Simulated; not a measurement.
**Hf₅TaSi₆O₂₄ (cell charge +1, with a compensating background) (cell with a defect): density, localisation and related maps**

The calculation's input:

```
crystal:
  lattice:
    - [0.0, -6.6449050372, 0.0]
    - [6.6449050372, 0.0, 0.0]
    - [-3.3224525186, 3.3224525186, 9.0224219439]
  atoms:
    - { symbol: Ta, position: [0.0, 0.0, 0.0] }
    - { symbol: Hf, position: [0.6666560581, 0.6666560581, 0.3333121162] }
    - { symbol: Hf, position: [0.3333439419, 0.3333439419, 0.6666878838] }
    - { symbol: Hf, position: [0.5817306167, 0.0817306167, 0.1634612334] }
    - { symbol: Hf, position: [0.25, 0.75, 0.5] }
    - { symbol: Hf, position: [0.9182693833, 0.4182693833, 0.8365387666] }
    - { symbol: Si, position: [0.0835624247, 0.5835624247, 0.1671248494] }
    - { symbol: Si, position: [0.75, 0.25, 0.5] }
    - { symbol: Si, position: [0.4164375753, 0.9164375753, 0.8328751506] }
    - { symbol: Si, position: [0.1657770091, 0.1657770091, 0.3315540183] }
    - { symbol: Si, position: [0.8342229909, 0.8342229909, 0.6684459817] }
    - { symbol: Si, position: [0.5, 0.5, 0.0] }
    - { symbol: O, position: [0.6234050954, 0.4395612218, 0.8791224436] }
    - { symbol: O, position: [0.2850455408, 0.1037516332, 0.2075032664] }
    - { symbol: O, position: [0.9578114847, 0.7739119956, 0.5478239911] }
    - { symbol: O, position: [0.0232436502, 0.7067948848, 0.0464873005] }
    - { symbol: O, position: [0.6893757847, 0.3731331902, 0.3787515694] }
    - { symbol: O, position: [0.3557944302, 0.040008818, 0.7115888603] }
    - { symbol: O, position: [0.0232436502, 0.3396924157, 0.0464873005] }
    - { symbol: O, position: [0.6893757847, 0.0056183792, 0.3787515694] }
    - { symbol: O, position: [0.3557944302, 0.6715800423, 0.7115888603] }
    - { symbol: O, position: [0.9224577255, 0.1037516332, 0.2075032664] }
    - { symbol: O, position: [0.5900125064, 0.7739119956, 0.5478239911] }
    - { symbol: O, position: [0.2557173483, 0.4395612218, 0.8791224436] }
    - { symbol: O, position: [0.5604387782, 0.3765949046, 0.1208775564] }
    - { symbol: O, position: [0.2260880044, 0.0421885153, 0.4521760089] }
    - { symbol: O, position: [0.8962483668, 0.7149544592, 0.7924967336] }
    - { symbol: O, position: [0.959991182, 0.6442055698, 0.2884111397] }
    - { symbol: O, position: [0.6268668098, 0.3106242153, 0.6212484306] }
    - { symbol: O, position: [0.2932051152, 0.9767563498, 0.9535126995] }
    - { symbol: O, position: [0.3284199577, 0.6442055698, 0.2884111397] }
    - { symbol: O, position: [0.9943816208, 0.3106242153, 0.6212484306] }
    - { symbol: O, position: [0.6603075843, 0.9767563498, 0.9535126995] }
    - { symbol: O, position: [0.2260880044, 0.4099874936, 0.4521760089] }
    - { symbol: O, position: [0.8962483668, 0.0775422745, 0.7924967336] }
    - { symbol: O, position: [0.5604387782, 0.7442826517, 0.1208775564] }
  host:
    lattice:
      - [-3.3224525186, 3.3224525186, 3.0074739813]
      - [3.3224525186, -3.3224525186, 3.0074739813]
      - [3.3224525186, 3.3224525186, -3.0074739813]
    atoms:
      - { symbol: Hf, position: [0.0, 0.0, 0.0] }
      - { symbol: Hf, position: [0.75, 0.25, 0.5] }
      - { symbol: Si, position: [0.25, 0.75, 0.5] }
      - { symbol: Si, position: [0.5, 0.5, 0.0] }
      - { symbol: O, position: [0.1347298303, 0.3189388947, 0.8157909356] }
      - { symbol: O, position: [0.0689388947, 0.7531479591, 0.6842090644] }
      - { symbol: O, position: [0.0689388947, 0.3847298303, 0.3157909356] }
      - { symbol: O, position: [0.5031479591, 0.3189388947, 0.1842090644] }
      - { symbol: O, position: [0.6810611053, 0.4968520409, 0.8157909356] }
      - { symbol: O, position: [0.6152701697, 0.9310611053, 0.6842090644] }
      - { symbol: O, position: [0.2468520409, 0.9310611053, 0.3157909356] }
      - { symbol: O, position: [0.6810611053, 0.8652701697, 0.1842090644] }
total_charge: 1
basis:
  ecutwfc: 420
  xc_grid: 2
kpoints:
  mp_grid: { grid: [2, 2, 2], shift: [0.0, 0.0, 0.0] }
hamiltonian:
  xc: pbe
scf:
  occupations: { method: gaussian, width: 0.02 }
output:
  forces: true
  stress: false
  eigenvalues: true
  charged_corrections:
    defect_position: [0.0, 0.0, 0.0]
    epsilon: [[12.6894, 0.0, 0.0], [0.0, 12.6894, 0.0], [0.0, 0.0, 12.4844]]
  write_density: true
  write_potential: true
  elf: true
  volumetric_format: npy
relax:
  adjacent_minimum: "off"
  f_tol: 0.03
  max_steps: 40
```

Launched as:

```sh
dft run input.yaml --threads 8 --pin off --max-ram 16384MiB --backend cpu --events-out ev --progress --plain --runs-dir out
```

The fields are those of the run's last geometry, not of the input's.

Level of theory: DFT PBE, scalar-relativistic, plane waves, PAW.

Core electrons are frozen (PAW), and the valence fields are smoothed inside the atomic spheres.

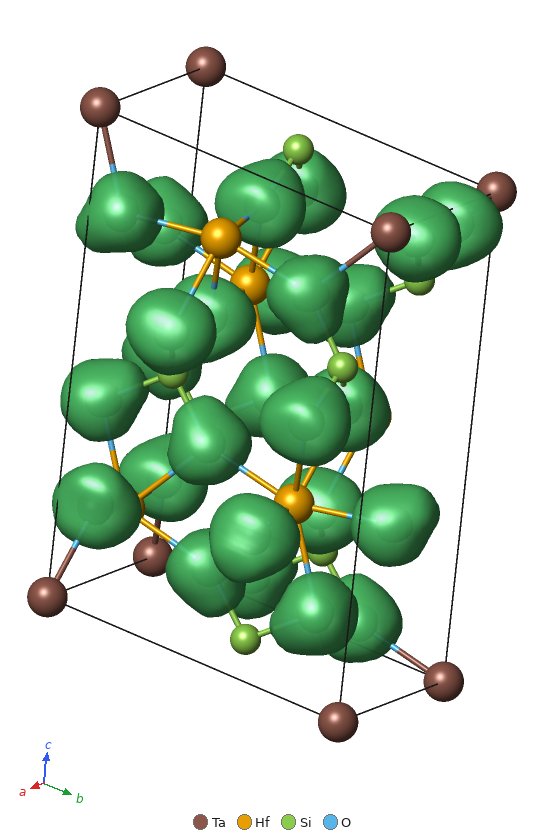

Figure 1. Isosurface of the ELF at 0.7 (green), seen slightly off an axis. Core shells and regions of very low density are left out. Sticks mark near contacts.

### What do the ELF domains correspond to?

The surface consists of 24 regions on O in which the atom's valence shell and bonds are merged, counted in one cell of 36 atoms. Any copies at cell faces, edges or corners count once. Profiles from the grid: Si–O (1.63 Å): the ELF peaks at about 0.85 between the atoms, as expected for a shared but strongly polarised pair. Ta–O (2.11 Å): the ELF peaks at about 0.85 in the valence shell of O, 0.6 Å from its nucleus, and drops to about 0.20 between the two atoms (no shared electron pair shows on this line).

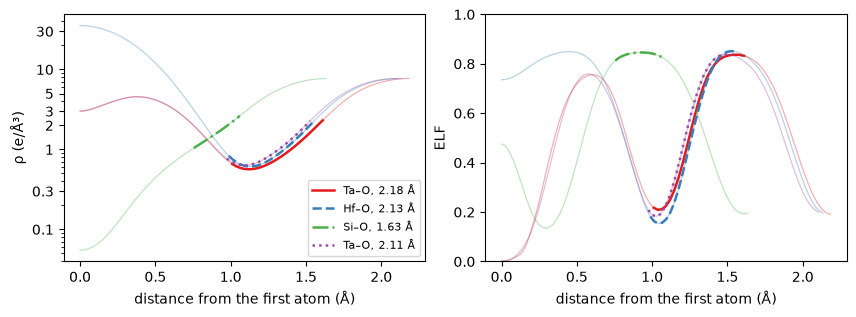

Figure 2. Valence electron density and electron localisation function along straight lines between neighbouring atoms. Thin, pale parts lie inside the atomic spheres.

### Compare the contacts.

Ta–O (2.18 Å): ρ is about 0.57 e/Å³ halfway; the ELF peaks at about 0.85 in the valence shell of O, 0.6 Å from its nucleus, and is about 0.25 at the midpoint; no shared electron pair shows on this line.
Hf–O (2.13 Å): ρ is about 0.65 e/Å³ halfway; the ELF peaks at about 0.85 in the valence shell of O, 0.6 Å from its nucleus, and drops to about 0.15 between the two atoms (no localised pair shows between them).
Si–O (1.63 Å): ρ is about 1.2 e/Å³ halfway; the ELF peaks at about 0.85 between the atoms, as expected for a shared but strongly polarised pair.
Ta–O (2.11 Å): ρ at the midpoint is about 0.65 e/Å³; the ELF peaks at about 0.85 in the valence shell of O, 0.6 Å from its nucleus, and drops to about 0.20 between the two atoms; no localised pair shows between them.

### Metal or insulator at this level of theory?

It is gapped, with a Kohn–Sham gap of 3.4 eV at the computed k-points, an upper bound to the gap of this method.

Cost: the PBE relaxation behind this (36 atoms in its input) took 20 s of wall time on 8 threads of Arm Neoverse V1, with a peak memory of 1.6 GiB. The machine was shared, and the program was a development build.
